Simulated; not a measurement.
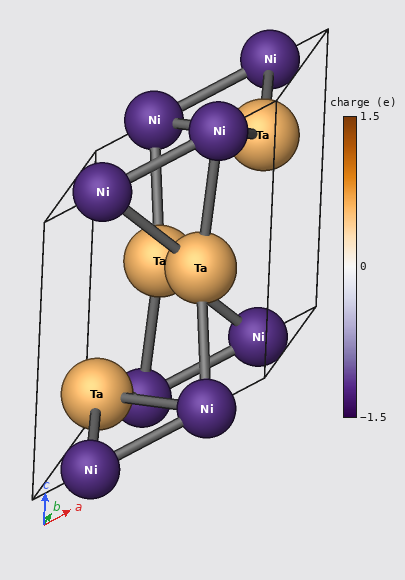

Ball-and-stick drawing of the structure, looking slightly off an axis. One cell (the run's own, in a reduced setting) is outlined, and atoms on its boundary appear in each equivalent place. The atoms of this Ta₂Ni cell are coloured by their Bader charge.

The calculation used an electronic-structure code, DFT PBE, scalar-relativistic, plane waves, PAW, with plane-wave cutoff 420 eV, k-points about 0.16 Å⁻¹ apart, Gaussian smearing of 0.1 eV, no spin polarisation (a spin-restricted run, not always the ground state).

Question: What do the colours say about charge transfer?

Answer: Most positive: Ta; most negative: Ni. Charges: about Ta +0.6 e; Ni -1.1 e.

Provenance: a structure as deposited in the Crystallography Open Database. Earlier steps of the study may have refined or changed the cell and positions. It was run through an electronic-structure code as a DFT input.

Run time: the PBE single point behind this (6 atoms in its input) needed 2.2 min of wall time on one thread of Intel Xeon Platinum 8488C (Sapphire Rapids), with a peak memory of 0.89 GiB. The host was shared, so the time is rough. The program was a development build.
